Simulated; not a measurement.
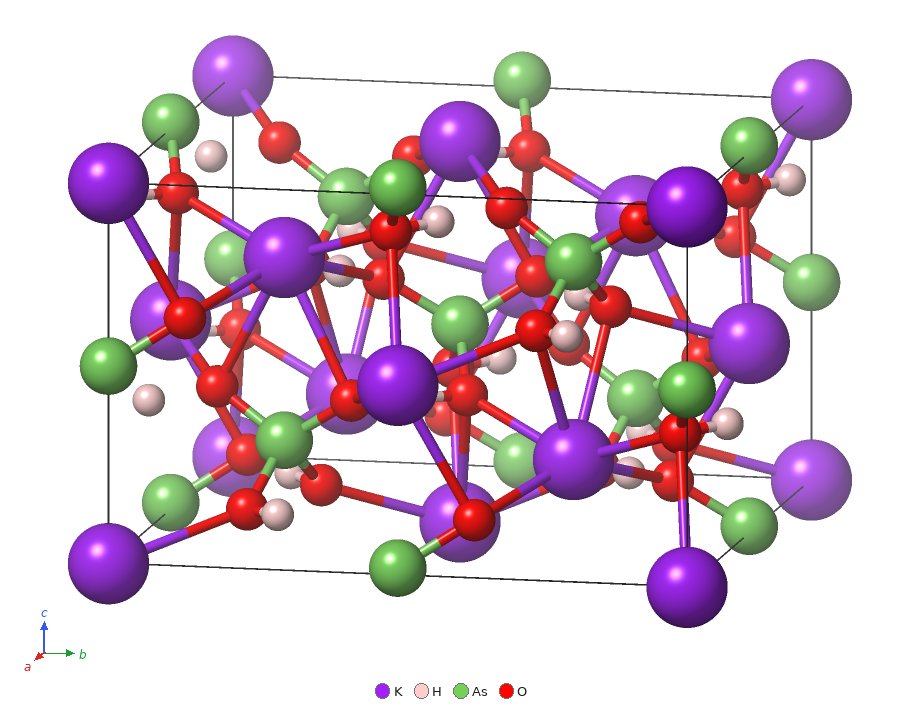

This ball-and-stick model is shown slightly off an axis. The edges of the conventional unit cell are marked.

Size of the cell: a = 10.761 Å, b = 10.892 Å, c = 7.124 Å, α = 90.00°, β = 90.00°, γ = 90.00°.

Sticks mark As–O up to 2.15 Å, H–O up to 1.27 Å, K–O up to 3.50 Å (cut-off distances).

The composition is KAsH2O4.

Identify the Bravais lattice.

Face-centred orthorhombic.

Which atoms are bonded to As?

Each As has four O in a tetrahedral arrangement at about 1.7 Å.

What lies around H?

Each H has one O at about 1.0 Å.

Does the bonding give isolated units, chains, sheets or a framework?

With all bonds counted the structure is a three-dimensional framework. Leaving out the bonds to K, what remains is separate AsH2O4 groups.

The initial geometry was a structure listed in the Materials Project. Earlier steps of the study may have refined or changed the cell and positions. It went into a calculation with the program.

The PBE0 single point behind this (16 atoms in its input) took 2.1 min of wall time on one NVIDIA H100 GPU, with 2 threads of AMD EPYC 7R13 (Zen 3). The host was shared, and the program was a development build.
